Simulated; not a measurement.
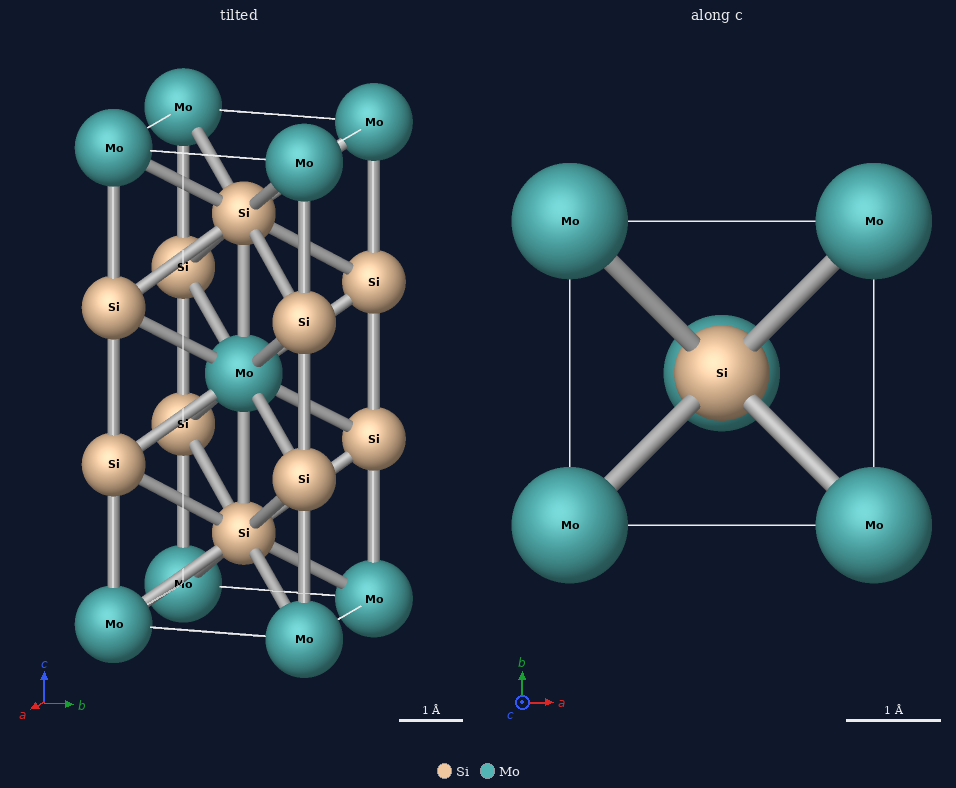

Ball-and-stick representation of a periodic structure, projected slightly off an axis and along the c axis. The wireframe shows the conventional unit cell.

The cell measures a = 3.24 Å, b = 3.24 Å, c = 7.78 Å, α = 90.00°, β = 90.00°, γ = 90.00°.

> What composition does the cell have?

Si2Mo. The cell holds 4 Si, 2 Mo, counting shared atoms by their share.

> To which lattice type does it belong?

Body-centred tetragonal.

> What is the Hermann-Mauguin symbol of the space group?

I4/mmm (No. 139), with Si on 4e and Mo on 2a.

The starting point was a structure as deposited in the Crystallography Open Database. It was relaxed with the program, DFT PBEsol, scalar-relativistic, plane waves, PAW under a constraint or pressure on the cell, so some stress remains.

At this level of theory the run's own cell isn't at rest (stretched, at -5 GPa), so its distances can differ from those at equilibrium, the more so the softer the solid.

Timing: the PBEsol cell relaxation behind this (6 atoms in its input) needed 74 s of wall time on one thread of Arm Neoverse V1, with a peak memory of 0.48 GiB. The host was shared, so the time is rough. The program was a development build.
